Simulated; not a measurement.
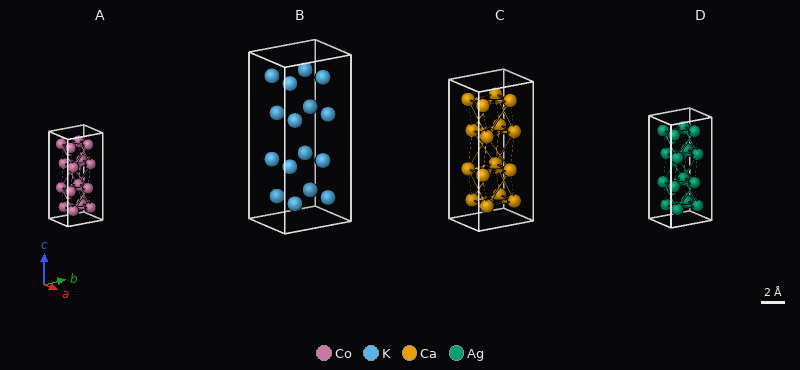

One structure type (space group P6_3/mmc for the parent) with different elements on its sites, each relaxed in cell and atoms to zero pressure (within 0.1 GPa). Style: ball-and-stick. Shown: the cell of the calculation, repeated to show the pattern, slightly off an axis.

The calculation used DFT PBEsol, scalar-relativistic, plane waves, PAW. (plane-wave cutoff 420 eV; occupations gaussian; smearing width 0.1 eV) The k-mesh is chosen for each cell (18×18×10, 12×12×6, 12×12×8). Spin polarisation is switched on in some of the runs only.

**Give the formulas, and rank the crystals by volume per atom, smallest first.**

A = Co (10.4 Å³), D = Ag (16.7 Å³), C = Ca (40.7 Å³), B = K (71.3 Å³).

**Which have a band gap?**

Co: metallic; K: metallic; Ca: metallic; Ag: metallic.

Cost: 4 of the runs behind this (PBEsol cell relaxation; inputs of 2 atoms) took 15 to 43 s of wall time each, on one thread of Intel Xeon Platinum 8488C (Sapphire Rapids). The hosts were shared, so the times are rough. The program was a development build.
